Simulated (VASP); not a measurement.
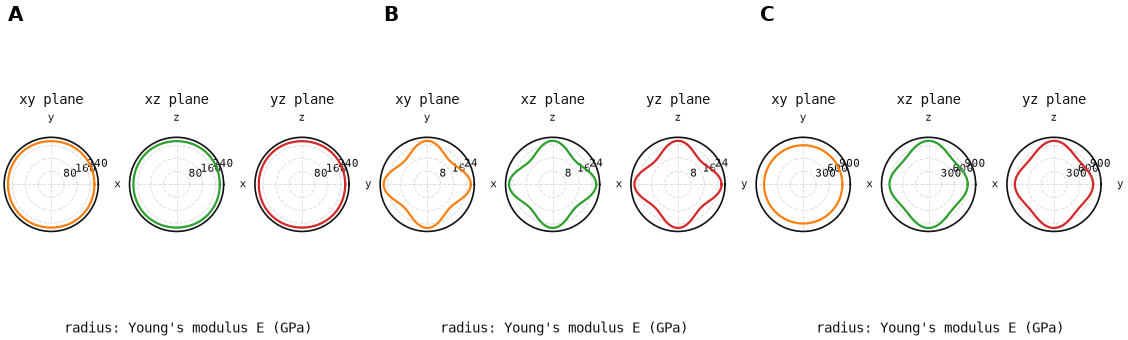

Each panel shows the Young's modulus as a function of direction in the xy, xz and yz planes for one of these solids: BN, P6_3mc (No. 186), 6.0 Å³/atom; NaI, Fm-3m (No. 225), 34.8 Å³/atom; SrTiO₃, Pm-3m (No. 221), 12.2 Å³/atom.

Computed with VASP 6.6.1: plane-wave DFT, no spin polarisation; elastic constants in Voigt order on the axes of the given cell. Level: PBE.

Q: Match the panels to the solids.

A: A is SrTiO₃ (E along x, y, z: 267, 267, 267 GPa); B is NaI (E along x, y, z: 26.4, 26.4, 26.4 GPa); C is BN (E along x, y, z: 906, 906, 1010 GPa).

For SrTiO₃, limits of the calculation: imaginary modes.

Cost: 3 timed runs behind this (PBE elastic-constant) needed 3.9 to 11 min of wall time each, on 1 to 4 MPI ranks of Intel Xeon 6975P-C (Granite Rapids) or Intel Xeon Platinum 8488C (Sapphire Rapids). Shared hosts.
